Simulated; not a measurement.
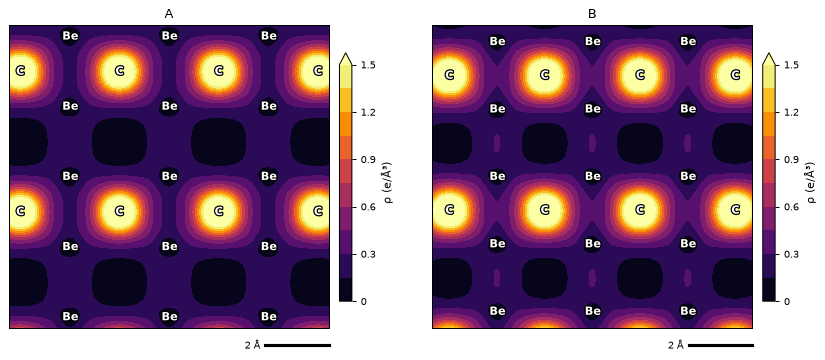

Be₂C. The valence charge density (pseudo) of two cells that differ in size, on the (011̄) plane of each (indices in the axes of the calculation cell), at one length scale and on one colour scale; one has 6.4 and the other 7.2 Å³ an atom.

Method: DFT PBE, scalar-relativistic, plane waves, PAW.

The density is the valence pseudo-density of a PAW calculation; it isn't the true density close to the nuclei.

**Which is the denser cell? Describe the effect of the change.**

Panel B is the smaller cell, by 11 % in volume. From the larger cell to the smaller, the shortest Be–C contact goes from 1.91 to 1.84 Å, and the density at its midpoint from 0.58 to 0.67 e/Å³; the pressure goes from −11 to 14 GPa; the Kohn–Sham gap goes from 1.1 eV to 1.2 eV.

Run times: of two timed runs behind this (PBE single point; inputs of 3 atoms), the shorter took 0.91 s of wall time and the longer 0.94 s, on one thread of Intel Xeon 6975P-C (Granite Rapids). The hosts were shared with other jobs. The program was a development build.
